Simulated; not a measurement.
Given this structure:

```xyz
6
Lattice="3.4206 0.0000 0.0000 -1.7103 2.9623 0.0000 0.0000 0.0000 15.4951" Properties=species:S:1:pos:R:3 pbc="T T T"
W     1.7103    0.9874   11.6214
W     0.0000    1.9749    3.8738
Se    0.0000    1.9749   13.2644
Se    1.7103    0.9874    5.5168
Se    0.0000    1.9749    9.9783
Se    1.7103    0.9874    2.2307
```

**Summarise the structure in words.**

It has the composition WSe$_{2}$. The symmetry is that of P6_3/mmc (No. 194), on a primitive hexagonal lattice. Among the common structure types it is 2H molybdenite (MoS₂) type. Atoms per cell: 6 (2 W, 4 Se). The polyhedra are WSe6 trigonal prisms; they share edges. The coordination shell of W holds six Se in a trigonal prismatic arrangement at 2.57 Å. The neighbours of Se are three W in a trigonal pyramidal arrangement at 2.57 Å. Some metal-metal contacts may not be counted. The contacts within bonding distance build WSe2 layers parallel to (001).

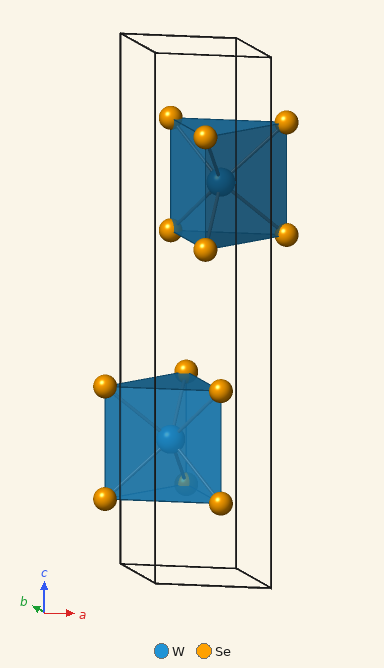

Drawn in the polyhedral manner and seen slightly off an axis. The edges of the conventional unit cell are marked. A few atoms beyond the faces are included. Colours: tungsten blue, selenium orange.

Starting structure: a structure listed in the Materials Project. Later steps of the study changed the cell or its atoms. A calculation with the program used it as input.

The run behind this (6 atoms in its input, 2 SCF iterations) took 14 s on one thread of Intel Xeon 6975P-C (Granite Rapids), with a peak memory of 0.6 GiB. Launch command: `dft run input.yaml --threads 1 --pin off --max-ram 2560MiB --backend cpu --events-out ev --progress --plain --runs-dir out`. The host was shared, and the program was a development build.
